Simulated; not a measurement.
System: AlN, space group F-43m (No. 216).

Structure:
```xyz
2
Lattice="0.0000 2.1154 2.1154 2.1154 0.0000 2.1154 2.1154 2.1154 0.0000" Properties=species:S:1:pos:R:3 pbc="T T T"
Al    0.0000    0.0000    0.0000
N     3.1730    3.1730    3.1730
```

Method: optical phonons of an insulator on the approach to the zone centre along x, y and z with the field of polar modes, imaginary frequencies are negative; plane waves with PAW datasets. Level: PBEsol, no spin polarisation.

| setting | value |
| --- | --- |
| wave cutoff | 420 eV |
| k mesh | 10×10×10 |
| occupations | fixed |
| pressure | 25 GPa |

What does the calculation give for the polar optical modes, transverse and longitudinal, approaching the zone centre along x?

The transverse (TO, twofold) lines lie at 748.4 and the longitudinal (LO) ones at 981.8 cm⁻¹, the same along x, y and z by the cubic symmetry.

```csv
at,frequency (cm⁻¹),degeneracy,dipole strength ((D/Å)²/amu)
x,748.4,2,32.2
x,981.8,1,16.1
```

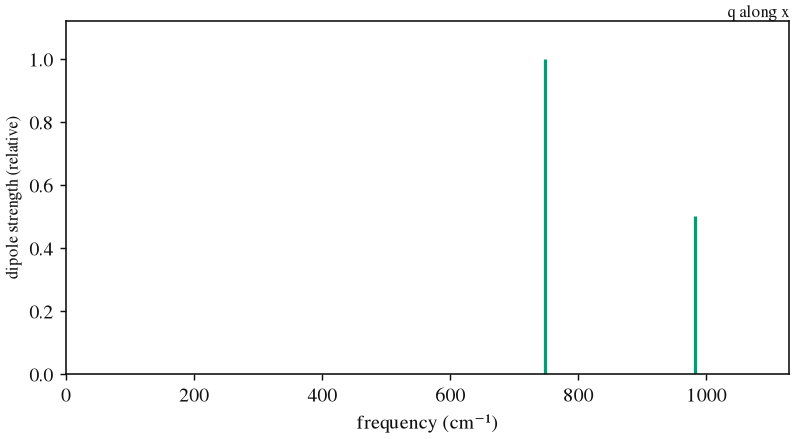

The spectrum is scaled to its strongest line.

Timing: the PBEsol phonon run behind this took 27 s of wall time on one thread of Arm Neoverse V1, with a peak memory of 0.41 GiB. Command: `dft run input.yaml --threads 1 --pin off --max-ram 3072MiB --backend cpu --events-out ev --progress --plain --runs-dir out`. The host was shared, so the time is rough. The program was a development build.
